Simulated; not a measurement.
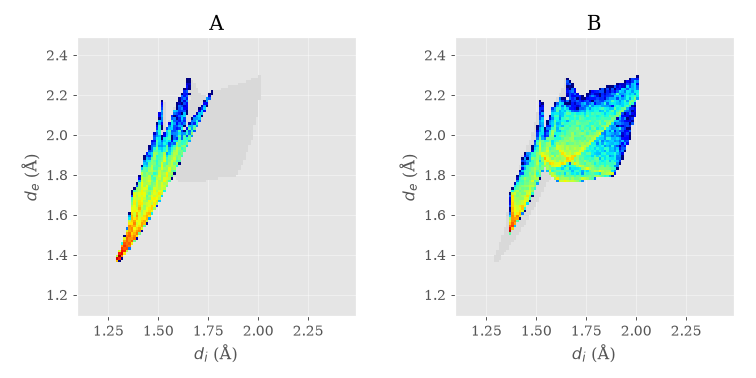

Fingerprint plots of the Hirshfeld surface computed for one As2 unit (covalently bonded non-metal atoms) in TaAs2 in space group C2/m, each panel colouring one kind of contact over the whole plot in grey. The kinds are As···As, As···Ta, in shuffled order.

The surface is where the fragment's share of the procrystal density (the sum of the densities of spherically averaged neutral Hartree-Fock atoms) equals one half. d_i and d_e are the distances from the surface to the nearest nucleus inside and outside. From Rb on the atoms have core potentials, so only their outer electrons count.

Source of the atomic positions: the input geometry of an electronic-structure calculation (not necessarily at equilibrium).

```cif
data_structure
_symmetry_space_group_name_H-M 'P 1'
_symmetry_Int_Tables_number 1
_cell_length_a 9.3675
_cell_length_b 3.4199
_cell_length_c 7.8006
_cell_angle_alpha 90.000
_cell_angle_beta 119.782
_cell_angle_gamma 90.000
_cell_volume 216.89
loop_
_atom_site_label
_atom_site_type_symbol
_atom_site_fract_x
_atom_site_fract_y
_atom_site_fract_z
_atom_site_occupancy
Ta1 Ta 0.34251 0.50000 0.80384 1
Ta2 Ta 0.65749 0.50000 0.19616 1
As1 As 0.13975 0.00000 0.52784 1
As2 As 0.86025 0.00000 0.47216 1
As3 As 0.09435 0.50000 0.89408 1
As4 As 0.90565 0.50000 0.10592 1
Ta3 Ta 0.84251 0.00000 0.80384 1
Ta4 Ta 0.15749 0.00000 0.19616 1
As5 As 0.63975 0.50000 0.52784 1
As6 As 0.36025 0.50000 0.47216 1
As7 As 0.59435 0.00000 0.89408 1
As8 As 0.40565 0.00000 0.10592 1
```

**Which panel shows which contact, and what share of the surface does each take?**

A: As···Ta, 45 % of the area, smallest d_i + d_e about 2.7 Å. B: As···As, 55 % of the area, smallest d_i + d_e about 2.9 Å.

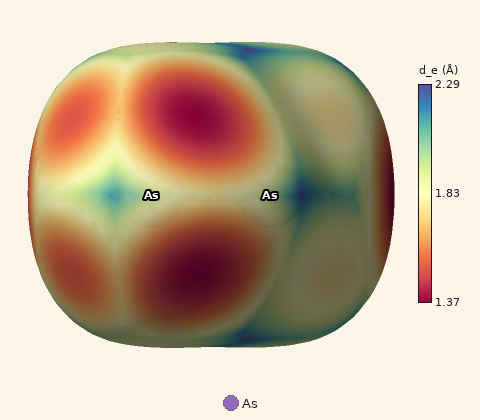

Hirshfeld surface computed for one As2 unit (covalently bonded non-metal atoms) in TaAs$_{2}$ (C2/m), coloured by d_e.

Time and hardware: the r2SCAN single point behind this (6 atoms in its input) took 81 s of wall time on one thread (processor not recorded). The command was `dft run input.yaml --threads 1 --pin off --max-ram 2560MiB --backend cpu --events-out ev --progress --plain --runs-dir out`. The program was a development build.
